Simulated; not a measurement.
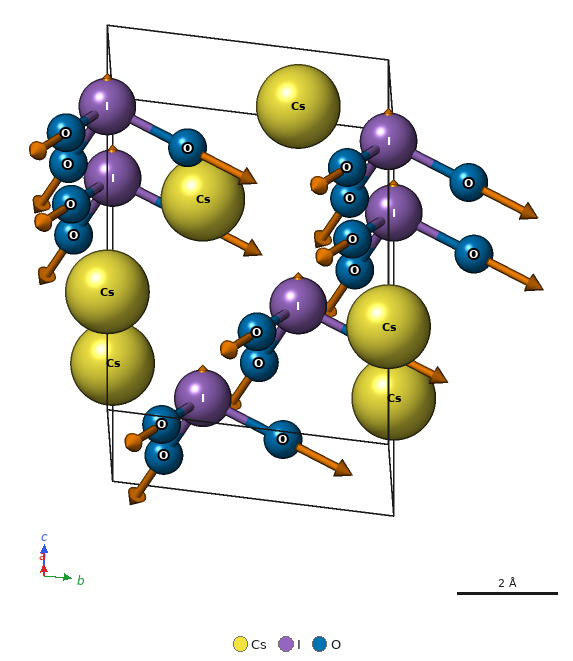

Normal modes of solid CsIO3 at 0.98 times its rest volume, space group R3m (No. 160), at the zone centre. The optical levels lie at 83, 84 (×2), 138, 165 (×2), 285 (×2), 321, 691 (×2), 723 cm⁻¹. One mode is drawn. The orange arrows are the displacements of the atoms (eigenvector over the root of the mass), of arbitrary overall length and sign. A ball-and-stick model of the conventional cell (3 times the calculation's cell), seen from a free direction. Lengths and directions refer to the drawn axes. Only the shorter bonds are drawn.

The calculation used DFT PBEsol, scalar-relativistic, plane waves, PAW. (plane-wave cutoff 420 eV; k-point mesh 6 × 6 × 6; occupations fixed; no spin polarisation)

Frequencies are those without the non-analytic (LO–TO) term.

Q: Which of these frequencies is the drawn mode's?

A: The level at 723 cm⁻¹. This is the A₁ mode, the highest optical level, infrared- and Raman-active by symmetry. The Cs atoms stay at rest; it stretches short I–O bonds (1.83 Å); the kinetic energy is shared as O 92 %, I 8 %. Its infrared intensity is 5.1 (D/Å)²/amu.

Cost: the PBEsol phonon run behind this needed 3.3 min on 2 threads (processor not recorded). The program was a development build.
